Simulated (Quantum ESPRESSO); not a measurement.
**Phonon calculation of Os (part 2 of 2)**

The same run, continued: Os (P6₃/mmc, 2 atoms in the cell); Kohn-Sham DFT of a periodic cell, PBE with D3(BJ) two-body, PseudoDojo 0.4.1 SR PBE standard, no spin polarisation (Quantum ESPRESSO 7.5); cutoff 1006.82 eV, 11×11×6 k-mesh, cold smearing of 0.272 eV. The structure derives from an entry of the Crystallography Open Database.

Geometry of the input (Å; fractional positions):
```
2.7341  0.0000  0.0000
-1.3671  2.3678  0.0000
0.0000  0.0000  4.3197
Os 0.6667  0.3333  0.7500
Os 0.3333  0.6667  0.2500
```

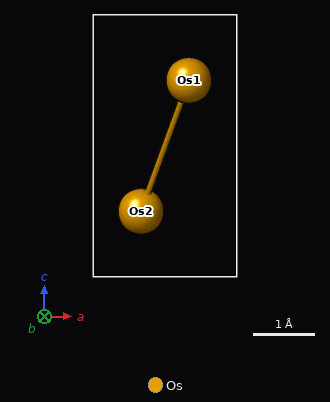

**Figure 1.** The structure as given in the input (ball-and-stick view of the cell of the calculation, along the b axis; atoms are numbered from 1 in the order of the input).

## The program's output, continued
```
   -60.4604 -60.3638 -20.3263 -19.5301 -19.4925 -19.4179 -19.3282 -19.3128
    15.9658  18.7949  22.6312  23.2574  23.3132  23.3972  24.0771  24.6503
    25.0413  25.2103  28.1036  28.9933  36.7525  39.6748  42.5876  43.7179

          k = 0.0000 0.1050 0.2110 (  2016 PWs)   bands (ev):

   -60.4400 -60.3843 -20.1363 -19.6031 -19.4893 -19.4580 -19.3742 -19.3632
    16.8823  18.7420  22.4790  22.6009  22.8101  23.0993  23.6236  23.8814
    26.0711  26.1915  27.8453  28.2169  39.3783  39.6007  41.2663  44.6491

          k = 0.0000 0.1050-0.3165 (  2022 PWs)   bands (ev):

   -60.4122 -60.4122 -19.8716 -19.8716 -19.4338 -19.4338 -19.4107 -19.4107
    18.0421  18.0421  22.1790  22.1790  23.1507  23.1507  23.2389  23.2389
    27.1147  27.1147  27.3015  27.3015  39.7779  39.7779  43.2615  43.2615

          k = 0.0000 0.2099 0.0000 (  2026 PWs)   bands (ev):

   -60.4496 -60.3500 -20.3150 -19.7042 -19.5574 -19.5332 -19.3395 -19.3113
    16.5546  19.4287  21.9927  22.7395  23.3870  23.9451  24.3405  24.6153
    24.7080  25.1031  28.4408  31.9570  35.0594  41.5250  42.7444  44.2096

          k = 0.0000 0.2099 0.1055 (  2021 PWs)   bands (ev):

   -60.4429 -60.3567 -20.2646 -19.6808 -19.5849 -19.5430 -19.3543 -19.3383
    16.8464  19.5257  22.0574  22.2168  23.1501  23.6834  24.2432  24.6988
    25.1091  25.3906  28.3396  30.7090  36.6817  41.2066  42.4412  43.7216

          k = 0.0000 0.2099 0.2110 (  2017 PWs)   bands (ev):

   -60.4248 -60.3750 -20.1257 -19.7388 -19.6030 -19.5035 -19.4109 -19.3946
    17.6581  19.5480  21.4598  22.1567  22.6090  23.6142  23.7789  24.3063
    25.9953  26.3825  27.8957  29.1159  38.9825  40.9228  42.4853  43.7955

          k = 0.0000 0.2099-0.3165 (  2034 PWs)   bands (ev):

   -60.4000 -60.4000 -19.9331 -19.9331 -19.5085 -19.5085 -19.4493 -19.4493
    18.7625  18.7625  21.5923  21.5923  23.0380  23.0380  23.8526  23.8526
    27.0428  27.0428  27.6836  27.6836  40.6060  40.6060  42.8053  42.8053

          k = 0.0000 0.3149 0.0000 (  2024 PWs)   bands (ev):

   -60.4244 -60.3432 -20.1963 -19.9129 -19.7393 -19.6230 -19.3788 -19.3735
    17.7804  19.7316  21.3529  21.9489  23.2471  23.3945  24.1987  25.6352
    25.8403  26.2838  28.7310  34.3631  34.7094  39.4537  41.3111  42.0237

          k = 0.0000 0.3149 0.1055 (  2030 PWs)   bands (ev):

   -60.4189 -60.3487 -20.1942 -19.8626 -19.7826 -19.6065 -19.3905 -19.3890
    17.9405  19.8772  21.1925  21.9660  22.8902  23.5343  24.2712  25.7485
    26.0703  26.0939  28.5404  32.1803  36.5036  40.1193  41.7743  42.5387

          k = 0.0000 0.3149 0.2110 (  2026 PWs)   bands (ev):

   -60.4041 -60.3636 -20.1568 -19.9332 -19.6986 -19.5614 -19.4419 -19.4367
    18.4175  19.9484  20.8461  21.9260  22.7693  23.9299  23.9403  25.2890
    26.4493  26.8135  27.9842  30.0113  38.0100  41.6044  41.9331  43.6860

          k = 0.0000 0.3149-0.3165 (  2022 PWs)   bands (ev):

   -60.3839 -60.3839 -20.0632 -20.0632 -19.5526 -19.5526 -19.4993 -19.4993
    19.1734  19.1734  21.3738  21.3738  23.2814  23.2814  24.5634  24.5634
    27.2046  27.2046  28.1633  28.1633  40.0189  40.0189  42.6747  42.6747

          k = 0.0000 0.4199 0.0000 (  2016 PWs)   bands (ev):

   -60.3987 -60.3394 -20.1039 -20.0620 -19.9213 -19.6810 -19.4658 -19.4061
    18.7494  19.4118  20.3660  22.4960  22.9655  23.8242  23.8770  27.1115
    27.5392  27.6281  28.9132  34.5844  36.1408  36.4887  39.6461  40.1274

          k = 0.0000 0.4199 0.1055 (  2024 PWs)   bands (ev):

   -60.3947 -60.3433 -20.2053 -19.9984 -19.8900 -19.6629 -19.4570 -19.4249
    18.6027  19.5331  20.7392  21.8027  23.2050  23.6877  24.5802  27.1758
    27.2611  27.4782  28.6935  33.0559  35.5624  38.5104  40.4160  40.6972

          k = 0.0000 0.4199 0.2110 (  2035 PWs)   bands (ev):

   -60.3839 -60.3542 -20.2498 -20.1109 -19.7117 -19.6133 -19.4759 -19.4738
    18.5991  19.5835  20.7252  21.5643  23.8505  23.8970  25.0529  26.1849
    27.4709  27.6306  28.2807  30.6380  36.4424  39.2487  41.2126  42.3140

          k = 0.0000 0.4199-0.3165 (  2032 PWs)   bands (ev):

   -60.3691 -60.3691 -20.2121 -20.2121 -19.5598 -19.5598 -19.5450 -19.5450
    19.0063  19.0063  21.1473  21.1473  24.6173  24.6173  24.9528  24.9528
    27.8508  27.8508  28.6866  28.6866  37.9850  37.9850  42.3283  42.3283

          k = 0.0000 0.5249 0.0000 (  2018 PWs)   bands (ev):

   -60.3808 -60.3397 -20.2168 -20.0265 -19.9553 -19.7147 -19.5443 -19.4260
    19.0315  19.2184  19.8567  22.7348  23.1991  23.7022  24.3261  28.1682
    28.7053  28.9947  29.8112  32.9697  35.1896  37.8563  37.9793  39.2358

          k = 0.0000 0.5249 0.1055 (  2026 PWs)   bands (ev):

   -60.3781 -60.3424 -20.2760 -20.0921 -19.8520 -19.6958 -19.5185 -19.4457
    18.6935  19.1964  20.6516  21.7595  23.0062  24.2142  25.2782  27.9713
    28.3519  28.8407  29.4712  32.3489  34.9646  37.2414  38.9070  40.0805

          k = 0.0000 0.5249 0.2110 (  2039 PWs)   bands (ev):

   -60.3705 -60.3500 -20.3286 -20.2138 -19.6857 -19.6437 -19.5020 -19.4994
    18.4913  19.2999  20.7067  21.2957  23.7984  24.5323  26.5712  26.6346
    28.3915  28.7054  28.7246  30.8633  35.1342  36.4807  40.9877  41.2899

          k = 0.0000 0.5249-0.3165 (  2038 PWs)   bands (ev):

   -60.3602 -60.3602 -20.3066 -20.3066 -19.5719 -19.5719 -19.5564 -19.5564
    18.8098  18.8098  20.9404  20.9404  25.0393  25.0393  25.8895  25.8895
    28.5450  28.5450  29.3844  29.3844  35.7393  35.7393  42.3010  42.3011

          k = 0.0909 0.1575 0.0000 (  2029 PWs)   bands (ev):

   -60.4554 -60.3519 -20.3409 -19.6414 -19.5706 -19.4568 -19.3409 -19.2977
    16.2651  19.2596  22.0828  23.2455  23.5365  23.8705  24.1066  24.3322
    24.8976  24.9461  28.3044  31.3289  35.1354  41.3433  43.1011  44.1796

          k = 0.0909 0.1575 0.1055 (  2008 PWs)   bands (ev):

   -60.4485 -60.3589 -20.2837 -19.6207 -19.5732 -19.4960 -19.3549 -19.3259
    16.5745  19.3416  22.1386  22.5203  23.3022  23.6610  24.1269  24.4791
    25.1887  25.2577  28.2408  30.2758  36.7213  40.8252  42.8937  43.7717

          k = 0.0909 0.1575 0.2110 (  2010 PWs)   bands (ev):

   -60.4296 -60.3779 -20.1263 -19.6927 -19.5638 -19.4987 -19.3926 -19.3926
    17.4323  19.3378  21.6987  22.2387  22.6554  23.4934  23.7974  24.0755
    26.0102  26.3161  27.8605  28.8846  39.2150  40.4826  42.2096  44.2684

          k = 0.0909 0.1575-0.3165 (  2008 PWs)   bands (ev):

   -60.4038 -60.4038 -19.9088 -19.9088 -19.4901 -19.4901 -19.4375 -19.4375
    18.5748  18.5748  21.7142  21.7142  23.0270  23.0270  23.6960  23.6960
    27.0367  27.0367  27.5927  27.5927  40.4711  40.4711  42.9730  42.9730

          k = 0.0909 0.2624 0.0000 (  2015 PWs)   bands (ev):

   -60.4336 -60.3454 -20.2412 -19.8102 -19.7116 -19.5620 -19.3831 -19.3523
    17.3789  19.9179  21.5693  21.8826  23.2370  23.3157  24.5526  25.0026
    25.2787  26.1182  28.5367  33.6034  34.8590  40.8604  42.0558  42.3363

          k = 0.0909 0.2624 0.1055 (  2024 PWs)   bands (ev):

   -60.4277 -60.3514 -20.2141 -19.7793 -19.7305 -19.5767 -19.4008 -19.3618
    17.6126  20.0607  21.4712  21.6911  22.9453  23.5664  24.1489  25.0980
    25.7050  26.0890  28.4023  31.7996  36.6644  41.1156  42.0336  42.8534

          k = 0.0909 0.2624 0.2110 (  2028 PWs)   bands (ev):

   -60.4117 -60.3676 -20.1324 -19.8576 -19.6606 -19.5628 -19.4454 -19.4102
    18.2719  20.1486  20.9191  21.8763  22.4974  23.5186  23.9162  24.8779
    26.3487  26.7023  27.9176  29.8023  38.5955  41.5727  42.7705  43.3484

          k = 0.0909 0.2624-0.3165 (  2028 PWs)   bands (ev):

   -60.3896 -60.3896 -20.0038 -20.0038 -19.5556 -19.5556 -19.4766 -19.4766
    19.2290  19.2290  21.4294  21.4294  22.7996  22.7996  24.3717  24.3717
    27.1439  27.1439  28.0650  28.0650  40.5621  40.5621  42.9881  42.9881

          k = 0.0909 0.3674 0.0000 (  2028 PWs)   bands (ev):

   -60.4080 -60.3403 -20.1128 -20.0069 -19.8639 -19.6595 -19.4313 -19.4253
    18.5757  19.8475  20.7566  21.8518  22.9240  23.4708  24.1111  26.0794
    26.7306  27.6501  28.7223  34.6396  35.8772  37.6471  39.7587  40.9846

          k = 0.0909 0.3674 0.1055 (  2024 PWs)   bands (ev):

   -60.4035 -60.3448 -20.1707 -19.9477 -19.8563 -19.6568 -19.4540 -19.4138
    18.5976  20.0107  20.7580  21.7791  22.9124  23.5046  24.1180  26.0342
    26.9795  27.3162  28.6355  32.9559  36.2654  39.1563  40.2809  41.5088

          k = 0.0909 0.3674 0.2110 (  2031 PWs)   bands (ev):

   -60.3911 -60.3572 -20.1924 -20.0363 -19.7159 -19.6188 -19.5025 -19.4325
    18.7963  20.0097  20.7085  21.8818  22.8998  23.6538  24.1612  25.6950
    27.1542  27.5125  28.3413  30.5899  37.3725  40.6613  41.1271  42.4855

          k = 0.0909 0.3674-0.3165 (  2032 PWs)   bands (ev):

   -60.3742 -60.3742 -20.1404 -20.1404 -19.6060 -19.6060 -19.5026 -19.5026
    19.3053  19.3053  21.3872  21.3872  23.3277  23.3277  24.7958  24.7958
    27.8687  27.8687  28.5631  28.5631  39.2003  39.2003  42.5451  42.5451

          k = 0.0909 0.4724 0.0000 (  2035 PWs)   bands (ev):

   -60.3855 -60.3392 -20.1585 -19.9851 -19.9805 -19.7271 -19.5213 -19.4572
    19.2498  19.4918  20.0393  22.5842  22.7104  23.7460  24.1395  27.5081
    27.9559  28.8251  29.3599  34.3120  35.0942  37.5431  37.7329  40.1382

          k = 0.0909 0.4724 0.1055 (  2026 PWs)   bands (ev):

   -60.3824 -60.3423 -20.2264 -20.0510 -19.8686 -19.7071 -19.5148 -19.4587
    18.9020  19.5997  20.6819  21.6873  22.9019  24.1073  24.5085  27.3001
    28.0397  28.2330  29.4475  33.3695  34.8352  38.0852  38.5795  40.6489

          k = 0.0909 0.4724 0.2110 (  2032 PWs)   bands (ev):

   -60.3739 -60.3508 -20.2798 -20.1659 -19.7356 -19.6304 -19.5518 -19.4571
    18.7567  19.6758  20.6982  21.5964  23.1471  24.4754  25.1352  26.2668
    27.6905  28.7113  29.2179  31.2134  35.6051  37.8793  40.3952  41.6035

          k = 0.0909 0.4724-0.3165 (  2032 PWs)   bands (ev):

   -60.3624 -60.3624 -20.2568 -20.2568 -19.6432 -19.6432 -19.5088 -19.5088
    19.0969  19.0969  21.1607  21.1607  24.2017  24.2017  25.3779  25.3779
    28.3659  28.3659  29.6341  29.6341  36.8114  36.8114  42.4351  42.4351

          k = 0.0909 0.5774 0.0000 (  2027 PWs)   bands (ev):

   -60.3755 -60.3404 -20.2147 -20.0240 -19.9207 -19.7512 -19.5715 -19.4691
    19.2828  19.4606  19.7940  22.6483  23.0557  23.6028  24.4254  28.3665
    28.4587  28.8561  30.8429  32.1353  35.8341  36.3664  38.5136  39.5868

          k = 0.0909 0.5774 0.1055 (  2039 PWs)   bands (ev):

   -60.3731 -60.3428 -20.2673 -20.0903 -19.8472 -19.7152 -19.5529 -19.4745
    18.8821  19.4202  20.7162  21.7095  22.7374  24.4445  24.9156  27.9365
    28.4108  28.6518  30.4914  31.9607  35.6329  36.5813  38.0254  40.4528

          k = 0.0909 0.5774 0.2110 (  2033 PWs)   bands (ev):

   -60.3667 -60.3492 -20.3195 -20.2123 -19.7454 -19.6104 -19.5822 -19.4696
    18.6744  19.5410  20.7250  21.4648  23.0487  25.0087  25.6194  26.6078
    28.3082  28.8845  29.8366  31.4023  35.3786  35.8459  39.8064  41.6917

          k = 0.0909 0.5774-0.3165 (  2048 PWs)   bands (ev):

   -60.3579 -60.3579 -20.3016 -20.3016 -19.6576 -19.6576 -19.5086 -19.5086
    18.9995  18.9995  21.0531  21.0531  24.3200  24.3200  26.0469  26.0469
    28.3584  28.3584  30.5139  30.5139  35.4210  35.4210  41.9967  41.9967

          k = 0.1818 0.3149 0.0000 (  2023 PWs)   bands (ev):

   -60.4113 -60.3407 -20.1306 -19.9090 -19.9008 -19.6264 -19.4620 -19.4196
    18.5611  20.5239  20.9716  21.0316  22.7717  23.3337  24.2956  25.4888
    26.7044  27.6583  28.5596  34.7174  35.7257  38.6452  39.1221  41.8524

          k = 0.1818 0.3149 0.1055 (  2032 PWs)   bands (ev):

   -60.4066 -60.3455 -20.1574 -19.9224 -19.8289 -19.6557 -19.4781 -19.4059
    18.6776  20.5184  21.0015  21.1136  22.8244  23.3633  23.9135  25.5419
    27.0362  27.2712  28.5822  32.9779  36.6249  39.5294  39.8542  42.1735

          k = 0.1818 0.3149 0.2110 (  2036 PWs)   bands (ev):

   -60.3937 -60.3584 -20.1610 -20.0024 -19.6883 -19.6631 -19.5136 -19.4199
    19.0279  20.2007  21.2505  21.4211  22.6356  23.1448  23.7608  25.4746
    27.1481  27.5787  28.4118  30.6462  38.0030  40.3715  41.8202  42.6383

          k = 0.1818 0.3149-0.3165 (  2036 PWs)   bands (ev):

   -60.3761 -60.3761 -20.1021 -20.1021 -19.6331 -19.6331 -19.4889 -19.4889
    19.5853  19.5853  21.6461  21.6461  22.4839  22.4839  24.6024  24.6024
    28.0471  28.0471  28.5469  28.5469  39.8979  39.8979  42.7137  42.7137

          k = 0.1818 0.4199 0.0000 (  2036 PWs)   bands (ev):

   -60.3882 -60.3391 -20.0642 -20.0021 -19.9664 -19.7287 -19.5314 -19.5082
    19.6127  20.2335  20.3058  21.4781  22.5505  23.8373  23.8896  26.3502
    27.9446  28.5686  29.3655  34.6581  35.9230  36.7978  37.8662  41.2812

          k = 0.1818 0.4199 0.1055 (  2032 PWs)   bands (ev):

   -60.3849 -60.3423 -20.1484 -20.0413 -19.8404 -19.7480 -19.5542 -19.4660
    19.4444  20.2901  20.5413  21.4765  22.7969  23.4991  23.9299  26.3277
    27.7468  28.2897  29.6461  34.0820  35.1089  37.3291  39.4149  41.5583

          k = 0.1818 0.4199 0.2110 (  2033 PWs)   bands (ev):

   -60.3759 -60.3513 -20.2090 -20.1183 -19.7736 -19.6849 -19.5673 -19.4399
    19.3696  20.0727  20.9164  22.0330  22.5946  23.2183  24.0916  25.8034
    27.3995  28.8206  29.7503  31.6389  36.3553  38.4300  40.5182  42.0347

          k = 0.1818 0.4199-0.3165 (  2038 PWs)   bands (ev):

   -60.3636 -60.3636 -20.1932 -20.1932 -19.7169 -19.7169 -19.4851 -19.4851
    19.6119  19.6119  21.6301  21.6301  22.9420  22.9420  24.6350  24.6350
    28.5888  28.5888  29.9693  29.9693  37.9803  37.9803  41.3689  41.3689

          k = 0.1818 0.5249 0.0000 (  2031 PWs)   bands (ev):

   -60.3711 -60.3414 -20.1560 -19.9802 -19.8918 -19.8169 -19.5946 -19.5692
    19.8306  20.0032  20.0268  22.2675  22.5569  23.4427  24.4838  27.4811
    28.3842  28.5686  30.8234  32.6070  34.9207  36.7866  39.4431  40.9027

          k = 0.1818 0.5249 0.1055 (  2037 PWs)   bands (ev):

   -60.3691 -60.3433 -20.1996 -20.0541 -19.8843 -19.7318 -19.6171 -19.5176
    19.3851  20.1766  20.7151  21.5516  22.5883  23.8375  24.5480  27.3638
    27.7727  28.6567  30.9397  32.6281  35.5949  36.2655  38.7605  41.2623

          k = 0.1818 0.5249 0.2110 (  2034 PWs)   bands (ev):

   -60.3636 -60.3488 -20.2543 -20.1683 -19.8452 -19.6920 -19.5736 -19.4627
    19.2478  20.2573  20.7684  21.9753  22.1711  24.0250  24.8971  26.0969
    27.7131  28.8255  31.2275  32.4257  35.3972  36.7664  38.6471  41.5537

          k = 0.1818 0.5249-0.3165 (  2034 PWs)   bands (ev):

   -60.3562 -60.3562 -20.2467 -20.2467 -19.7700 -19.7700 -19.4793 -19.4793
    19.5649  19.5649  21.4323  21.4323  23.2459  23.2459  25.2873  25.2873
    28.3130  28.3130  31.7934  31.7934  35.9894  35.9894  40.2866  40.2866

          k = 0.2727 0.4724 0.0000 (  2043 PWs)   bands (ev):

   -60.3693 -60.3418 -20.0971 -19.9855 -19.8803 -19.8209 -19.6438 -19.6040
    19.8653  20.3339  20.8907  21.3644  22.5089  23.3725  24.4857  26.9012
    28.3834  28.4284  30.8147  32.8084  34.3892  37.3001  39.9262  41.8496

          k = 0.2727 0.4724 0.1055 (  2034 PWs)   bands (ev):

   -60.3675 -60.3436 -20.1035 -20.0968 -19.8803 -19.7624 -19.6491 -19.5351
    19.9171  20.2648  21.1014  21.1920  22.8983  23.0210  24.4071  26.8969
    27.6064  28.6545  31.0613  33.0918  35.1787  36.1940  40.4227  41.0060

          k = 0.2727 0.4724 0.2110 (  2028 PWs)   bands (ev):

   -60.3624 -60.3487 -20.1892 -20.1538 -19.8947 -19.7578 -19.5593 -19.4638
    19.9728  20.0672  21.2921  21.6609  22.4581  23.1684  24.3351  25.8207
    27.5669  28.8225  31.5278  33.2940  35.3987  36.6028  39.6500  40.0882

          k = 0.2727 0.4724-0.3165 (  2024 PWs)   bands (ev):

   -60.3555 -60.3555 -20.2047 -20.2047 -19.8323 -19.8323 -19.4702 -19.4702
    19.9746  19.9746  21.6489  21.6489  22.7680  22.7680  24.6900  24.6900
    28.3427  28.3427  32.3031  32.3031  36.6234  36.6234  39.2692  39.2692

          k = 0.2727 0.5774 0.0000 (  2043 PWs)   bands (ev):

   -60.3585 -60.3466 -20.1118 -19.9265 -19.9119 -19.7966 -19.6928 -19.6780
    19.7317  20.6368  20.7392  21.7719  22.6463  23.0456  24.8261  27.5344
    28.0649  28.3748  31.5360  31.6364  33.5247  39.0254  40.9412  41.1880

          k = 0.2727 0.5774 0.1055 (  2038 PWs)   bands (ev):

   -60.3577 -60.3474 -20.1209 -20.0160 -19.9896 -19.7287 -19.6723 -19.5853
    19.8423  20.6704  20.7892  21.5149  22.6936  23.0764  24.7693  27.4378
    27.6011  28.2066  31.9156  31.9295  34.4803  38.4438  38.8563  40.9215

          k = 0.2727 0.5774 0.2110 (  2040 PWs)   bands (ev):

   -60.3555 -60.3496 -20.1796 -20.1369 -19.9690 -19.7970 -19.5336 -19.4868
    19.9792  20.6053  21.0429  21.3506  22.6986  23.0557  24.7240  25.9097
    27.7566  28.2140  32.7921  33.1026  35.9562  37.1157  37.1575  39.6356

          k = 0.2727 0.5774-0.3165 (  2028 PWs)   bands (ev):

   -60.3525 -60.3525 -20.1978 -20.1978 -19.8865 -19.8865 -19.4646 -19.4646
    20.1928  20.1928  21.4397  21.4397  22.7996  22.7996  24.9597  24.9597
    27.9855  27.9855  33.9157  33.9157  35.7007  35.7007  38.2139  38.2139

     the Fermi energy is    26.2292 ev

!    total energy              =    -404.85649417 Ry
     estimated scf accuracy    <          2.0E-10 Ry
     smearing contrib. (-TS)   =      -0.00049707 Ry
     internal energy E=F+TS    =    -404.85599710 Ry

     The total energy is F=E-TS. E is the sum of the following terms:
     one-electron contribution =     -42.53667855 Ry
     hartree contribution      =      45.18881475 Ry
     xc contribution           =     -82.65222741 Ry
     ewald contribution        =    -324.75966073 Ry
     DFT-D3 Dispersion         =      -0.09624516 Ry

     convergence has been achieved in   7 iterations

     Forces acting on atoms (cartesian axes, Ry/au):

     atom    1 type  1   force =    -0.00000000   -0.00000000    0.00000000
     atom    2 type  1   force =     0.00000000    0.00000000    0.00000000

     Total force =     0.000000     Total SCF correction =     0.000000

     Computing stress (Cartesian axis) and pressure

          total   stress  (Ry/bohr**3)                   (kbar)     P=        4.52
   0.00001834   0.00000000  -0.00000000            2.70        0.00       -0.00
   0.00000000   0.00001834   0.00000000            0.00        2.70        0.00
   0.00000000  -0.00000000   0.00005543            0.00       -0.00        8.15

=------------------------------------------------------------------------------=
   JOB DONE.
=------------------------------------------------------------------------------=
```

## File dynmat.out
```
This program is part of the open-source Quantum ESPRESSO suite
     for quantum simulation of materials; please cite
         "P. Giannozzi et al., J. Phys.:Condens. Matter 21 395502 (2009);
         "P. Giannozzi et al., J. Phys.:Condens. Matter 29 465901 (2017);
         "P. Giannozzi et al., J. Chem. Phys. 152 154105 (2020);
          URL
     in publications or presentations arising from this work. More details at

     Reading Dynamical Matrix from file dyn
     ...Force constants read
     ...epsilon and Z* not read (not found on file)
     Acoustic Sum Rule: || Z*(ASR) - Z*(orig)|| =    0.000000E+00
     Acoustic Sum Rule: ||dyn(ASR) - dyn(orig)||=    6.612824E-05
     A direction for q was not specified:TO-LO splitting will be absent

     Polarizability (A^3 units)
     multiply by 1.000000 for Clausius-Mossotti correction
         0.000000    0.000000    0.000000
         0.000000    0.000000    0.000000
         0.000000    0.000000    0.000000

     IR activities are in (D/A)^2/amu units

# mode   [cm-1]    [THz]      IR
    1      0.00    0.0000    0.0000
    2      0.00    0.0000    0.0000
    3      0.00    0.0000    0.0000
    4    149.84    4.4920    0.0000
    5    149.84    4.4920    0.0000
    6    221.72    6.6469    0.0000

=------------------------------------------------------------------------------=
   JOB DONE.
=------------------------------------------------------------------------------=
```

## Key numbers

```tsv
quantity	value
outcome	converged
space group (tolerance 0.01 Å)	P6₃/mmc (194)
electrons treated	32
free energy	−5508.3533 eV
Fermi energy	26.195 eV
gap on the k-point mesh	none (metallic)
pressure	−0.01 GPa
final volume	27.99 Å³
largest force (length of the vector) at the end	under 0.001 eV/Å
final cell	a = 2.734 Å, b = 2.734 Å, c = 4.324 Å, α = 90.00°, β = 90.00°, γ = 120.00°
hardware	1 thread of Arm Neoverse V1, 24 GiB of memory available, shared host
wall time	14 min
peak memory	0.1 GiB
```

## Remarks

The record of the run, not the program, notes: mesh may be thin for phonons of a metal. Points of doubt noted for this run: mesh may be thin for phonons of a metal. Spin–orbit coupling is left out, which matters for Os.
